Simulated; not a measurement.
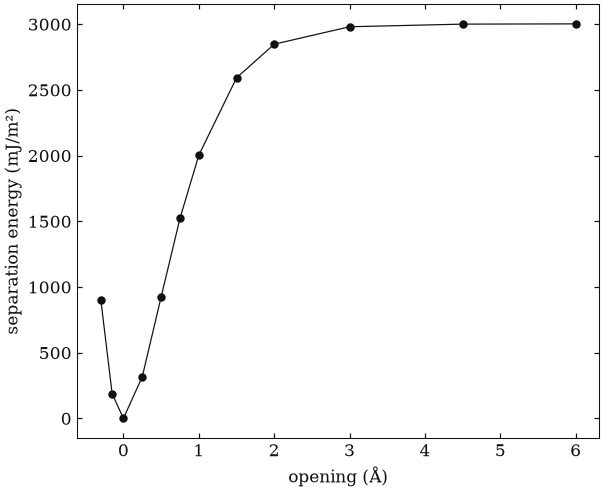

The figure shows the separation energy against opening for Pt, space group Fm-3m (No. 225).

The given structure:
```xyz
6
Lattice="1.9851 -1.9851 0.0000 1.9851 0.0000 -1.9851 7.9402 7.9402 7.9402" Properties=species:S:1:pos:R:3 pbc="T T T"
Pt    3.3083   -0.6618   -0.6618
Pt    7.2784    7.2784    7.2784
Pt    3.3083    1.3232    1.3232
Pt    7.2784    3.3083    3.3083
Pt    3.3083    3.3083    3.3083
Pt    7.2784    5.2933    5.2933
```

Calculation: rigid opening of a crystal across a plane by lengthening cell vector c along the normal, one cut a cell, unrelaxed, by plane-wave density functional theory with PAW datasets, free energies less that of the undisturbed cell; scalar-relativistic. Level: PBE, no spin polarisation.

- wave cutoff: 420 eV
- k mesh: 24×24×5
- occupations: Gaussian
- smearing width: 0.15 eV
- k shift: (0, 0, 0) (mesh steps)
- start: relaxed
- height of the cut: 0 (fraction of cell vector c)

> What work of separation does the curve reach?

The energy levels off at about 3000 mJ/m², the work of separating the two rigid halves, or 1500 mJ/m² for each new face on average.

> Is the given structure stable along this path?

Yes: the energy rises on both sides of the starting structure, which is therefore a minimum along this path.

> What does the calculation give for the greatest sampled traction?

25.3 GPa.

> What does the calculation give for the opening at greatest traction?

0.5 Å.

> What does the calculation give for the spacing at cut?

2.29 Å.

Time and hardware: 12 of the runs behind this (PBE single point; inputs of 6 atoms) took 33 to 64 s of wall time each (median 42 s), on 2 threads of Arm Neoverse V2. Launch command: `dft run input.yaml --threads 2 --pin off --max-ram 5120MiB --backend cpu --events-out ev --progress --plain --runs-dir out`. The hosts were shared, and the program was a development build.
